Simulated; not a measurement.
## Run report: SnO2, phonon calculation (part 2 of 2)

The same run, continued: SnO2 (I4/m, 12 atoms in the cell); DFT, PBEsol, plane waves, PAW, no spin polarisation; cutoff 420 eV, 6×6×6 k-mesh, fixed occupations. The structure derives from a Materials Project entry. The geometry comes from this level: PBEsol.

Geometry of the input (Å; fractional positions):
```
-5.3413  5.3413  1.5985
5.3413  -5.3413  1.5985
5.3413  5.3413  -1.5985
Sn 0.3492  0.1660  0.5152
Sn 0.8340  0.3492  0.1832
Sn 0.1660  0.6508  0.8168
Sn 0.6508  0.8340  0.4848
O  0.1603  0.4588  0.6191
O  0.5412  0.1603  0.7014
O  0.4588  0.8397  0.2986
O  0.8397  0.5412  0.3809
O  0.8441  0.7908  0.6349
O  0.2092  0.8441  0.0533
O  0.1559  0.2092  0.3651
O  0.7908  0.1559  0.9467
```

### The program's output, continued
```
  k-point 2: bands = ["-15.2205", "-15.1721", "-14.8600", "-14.6229", "-14.4156", "-14.4033", "-14.3570", "-14.3566", "-14.3436", "-14.3370", "-14.3088", "-14.3002", "-14.2475", "-14.2360", "-14.1576", "-14.1558", "-14.1515", "-14.1508", "-14.0912", "-14.0832", "-12.8765", "-12.3961", "-11.7128", "-11.5470", "-11.3023", "-10.7665", "-9.8699", "-9.7492", "-1.5988", "-0.8251", "0.0772", "1.1454", "1.6431", "2.0854", "2.2030", "2.3952", "2.7854", "2.9570", "2.9691", "3.5074", "3.5096", "3.9269", "4.1063", "4.2502", "4.3787", "4.4012", "4.6245", "4.6773", "4.7521", "4.8290", "5.0586", "5.2241", "7.8565", "9.3716", "10.3247", "10.8946", "12.0417", "12.1750", "12.4438", "12.6442", "14.4162", "15.4530", "15.8856", "15.9864"]
  k-point 111: bands = ["-15.3299", "-14.9461", "-14.8083", "-14.8083", "-14.4063", "-14.4063", "-14.3677", "-14.3568", "-14.3453", "-14.3322", "-14.3043", "-14.3043", "-14.2464", "-14.2464", "-14.1736", "-14.1699", "-14.1443", "-14.1323", "-14.0873", "-14.0873", "-12.4925", "-12.4231", "-12.4231", "-11.1874", "-11.0090", "-11.0090", "-10.0375", "-9.5854", "-2.0286", "0.0165", "0.0165", "0.5685", "1.9626", "2.1277", "2.1277", "2.6630", "2.8487", "3.1229", "3.1229", "3.2088", "3.3210", "3.9613", "3.9613", "3.9972", "4.3702", "4.3892", "4.5726", "4.5726", "4.7295", "4.7295", "5.0840", "5.2712", "9.1936", "9.1936", "9.3626", "10.9879", "12.2116", "12.2377", "12.4263", "12.4263", "14.6011", "15.0568", "15.9089", "15.9089"]
--- Phonons (Γ-DFPT): 9 representative perturbations + reference (Σ response iterations 63) ---
  k mesh reduced under 1 symmetry operation, with k and −k counted as one. Each operation leaves every solved perturbation unchanged. A smaller set is not considered because the run solves the response to a homogeneous field
  ASR residual: 5.959e-5 → 0.000e0 eV/Å²; symmetrization residual: 3.853e-10 eV/Å²
  ASR residual per site (eV/Å²): 5.96e-5 5.96e-5 5.96e-5 5.96e-5 5.71e-5 5.71e-5 5.71e-5 5.71e-5 5.01e-6 5.01e-6 5.01e-6 5.01e-6
  Γ frequencies (cm⁻¹): 0.00 0.00 0.00 84.39 98.26 129.48 138.68 138.68 180.38 180.38 196.79 223.72 223.72 244.16 255.46 316.54 404.55 408.85 425.79 428.44 428.44 429.78 429.78 452.52 472.31 479.85 483.44 500.83 510.79 510.79 515.73 515.73 604.51 675.62 675.62 717.48
  ε∞ (high-frequency dielectric tensor):
        3.541528     0.000000     0.000000
        0.000000     3.541528     0.000000
        0.000000     0.000000     4.118914
  ε⁰ (static dielectric tensor: ions relaxed, cell fixed):
        7.952996     0.000000     0.000000
        0.000000     7.952996     0.000000
        0.000000     0.000000     8.953411
  ε⁰ − ε∞ (ionic part):
        4.411468     0.000000     0.000000
        0.000000     4.411468     0.000000
        0.000000     0.000000     4.834498
  softest optical mode at Γ: 84.39 cm⁻¹; the repairs (sum rule, projections) moved no ω² at Γ by more than (0.99 cm⁻¹)²
  Born effective charges Z* (e; rows j = field, columns β = displacement):
    site 0:
         3.29159   -0.87812   -0.00000
        -0.87792    3.94560    0.00000
        -0.00000    0.00000    4.51996
    site 1:
         3.94560    0.87792    0.00000
         0.87812    3.29159    0.00000
        -0.00000    0.00000    4.51996
    site 2:
         3.94560    0.87792    0.00000
         0.87812    3.29159    0.00000
         0.00000   -0.00000    4.51996
    site 3:
         3.29159   -0.87812    0.00000
        -0.87792    3.94560    0.00000
        -0.00000    0.00000    4.51996
    site 4:
        -2.82565   -0.02718   -0.00000
         0.10507   -1.08491    0.00000
        -0.00000    0.00000   -2.28799
    site 5:
        -1.08491   -0.10507   -0.00000
         0.02718   -2.82565    0.00000
        -0.00000   -0.00000   -2.28799
    site 6:
        -1.08491   -0.10507    0.00000
         0.02718   -2.82565    0.00000
        -0.00000   -0.00000   -2.28799
    site 7:
        -2.82565   -0.02718   -0.00000
         0.10507   -1.08491    0.00000
        -0.00000    0.00000   -2.28799
    site 8:
        -1.53924    0.78631   -0.00000
         0.65387   -1.78738    0.00000
        -0.00000   -0.00000   -2.23197
    site 9:
        -1.78738   -0.65387    0.00000
        -0.78631   -1.53924    0.00000
         0.00000   -0.00000   -2.23197
    site 10:
        -1.53924    0.78631   -0.00000
         0.65387   -1.78738    0.00000
        -0.00000   -0.00000   -2.23197
    site 11:
        -1.78738   -0.65387   -0.00000
        -0.78631   -1.53924   -0.00000
         0.00000   -0.00000   -2.23197
  Z* charge neutrality: 3.061e-2 e pre-enforcement
  solved inside a basis spanned on kpoints, on 8×8×6 k-points, its susceptibility summed on 10×10×6: ε∞ is read to err by 2.9e-2, Z* by 3.1e-2 e (field_mesh: kpoints solves on kpoints); Z* is corrected for what the basis lacks
  optical modes at Γ without the LO–TO term, one row a degenerate level:
      ω (cm⁻¹)  modes    IR ((D/Å)²/amu)
         84.39      1             0.0000
         98.26      1             0.0000
        129.48      1             0.0000
        138.68      2             0.0000
        180.38      2             0.2130
        196.79      1             0.0000
        223.72      2            14.8757
        244.16      1             0.0000
        255.46      1             0.0000
        316.54      1             0.0000
        404.55      1             0.0000
        408.85      1             1.7754
        425.79      1            73.0365
        428.44      2            62.6756
        429.78      2             0.0000
        452.52      1             0.0000
        472.31      1             0.0000
        479.85      1             0.0000
        483.44      1             0.0000
        500.83      1             0.0000
        510.79      2            19.9283
        515.73      2             0.0000
        604.51      1             0.0000
        675.62      2            15.0676
        717.48      1             0.0000
  optical modes at Γ + LO–TO along q̂ = [1.0000, 0.0000, 0.0000]:
      ω (cm⁻¹)  modes    IR ((D/Å)²/amu)
         84.39      1             0.0000
         98.26      1             0.0000
        129.48      1             0.0000
        138.68      2             0.0000
        180.38      1             0.1065
        180.68      1             0.0098
        196.79      1             0.0000
        223.72      1             7.4378
        244.16      1             0.0000
        248.86      1             1.6607
        255.46      1             0.0000
        316.54      1             0.0000
        404.55      1             0.0000
        408.85      1             1.7754
        425.79      1            73.0365
        428.44      1            31.3378
        429.78      2             0.0000
        452.52      1             0.0000
        472.31      1             0.0000
        479.85      1             0.0000
        481.95      1             3.5651
        483.44      1             0.0000
        500.83      1             0.0000
        510.79      1             9.9642
        515.73      2             0.0000
        579.47      1            24.5351
        604.51      1             0.0000
        675.62      1             7.5338
        712.05      1            26.6095
        717.48      1             0.0000
  optical modes at Γ + LO–TO along q̂ = [0.0000, 1.0000, 0.0000]:
      ω (cm⁻¹)  modes    IR ((D/Å)²/amu)
         84.39      1             0.0000
         98.26      1             0.0000
        129.48      1             0.0000
        138.68      2             0.0000
        180.38      1             0.1065
        180.68      1             0.0098
        196.79      1             0.0000
        223.72      1             7.4378
        244.16      1             0.0000
        248.86      1             1.6607
        255.46      1             0.0000
        316.54      1             0.0000
        404.55      1             0.0000
        408.85      1             1.7754
        425.79      1            73.0365
        428.44      1            31.3378
        429.78      2             0.0000
        452.52      1             0.0000
        472.31      1             0.0000
        479.85      1             0.0000
        481.95      1             3.5651
        483.44      1             0.0000
        500.83      1             0.0000
        510.79      1             9.9642
        515.73      2             0.0000
        579.47      1            24.5351
        604.51      1             0.0000
        675.62      1             7.5338
        712.05      1            26.6095
        717.48      1             0.0000
  optical modes at Γ + LO–TO along q̂ = [0.0000, 0.0000, 1.0000]:
      ω (cm⁻¹)  modes    IR ((D/Å)²/amu)
         84.39      1             0.0000
         98.26      1             0.0000
        129.48      1             0.0000
        138.68      2             0.0000
        180.38      2             0.2130
        196.79      1             0.0000
        223.72      2            14.8757
        244.16      1             0.0000
        255.46      1             0.0000
        316.54      1             0.0000
        404.55      1             0.0000
        409.23      1             0.0068
        428.44      2            62.6756
        429.78      2             0.0000
        452.52      1             0.0000
        472.31      1             0.0000
        479.85      1             0.0000
        483.44      1             0.0000
        500.83      1             0.0000
        510.79      2            19.9283
        515.73      2             0.0000
        604.51      1             0.0000
        627.18      1            74.8051
        675.62      2            15.0676
        717.48      1             0.0000
--- Phonons (arbitrary-q DFPT): 1 explicit q-point ---
  q = [0, 0, 0] (of the zone-centre solve; hermiticity 2.94e-11, symmetrization 3.22e-13): -0.00 -0.00 0.00 84.39 98.26 129.48 138.68 138.68 180.38 180.38 196.79 223.72 223.72 244.16 255.46 316.54 404.55 408.85 425.79 428.44 428.44 429.78 429.78 452.52 472.31 479.85 483.44 500.83 510.79 510.79 515.73 515.73 604.51 675.62 675.62 717.48
  sum rule: each row above includes the acoustic sum rule's correction from the zone centre's row sums; it moved no ω² by more than (0.99 cm⁻¹)²
```

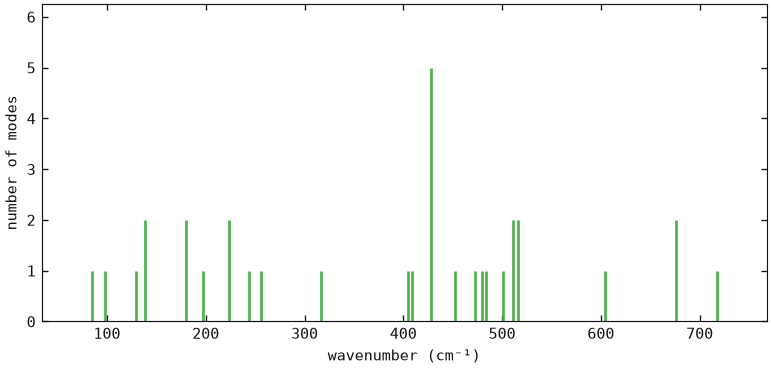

Fig. 1: Optical phonons at the zone centre (no LO–TO term); neighbouring modes closer than 3 cm⁻¹ are counted in one stick. 33 modes from 84 to 717 cm⁻¹, none imaginary.

### Results in brief

- outcome: converged
- space group (tolerance 0.01 Å): I4/m (87)
- electrons treated: 104
- free energy: −28285.1756 eV
- Fermi energy: 5.271 eV
- gap on the k-point mesh: 1.91 eV
- ε∞ (xx, yy, zz): 3.54, 3.54, 4.12
- Born charges (mean of the diagonal): all 4 Sn atoms (3.92 e); O5, O6, O7, O8 (−2.07 e); O9, O10, O11, O12 (−1.85 e)
- wall time: 3.8 min (CPU time 6.2 min)
- peak memory: 10 GiB

Notes on the run: the k-point mesh is coarse for the field response.

Hardware: one NVIDIA H100 GPU, with 2 threads of AMD EPYC 7R13 (Zen 3). The host was shared, and the program was a development build.
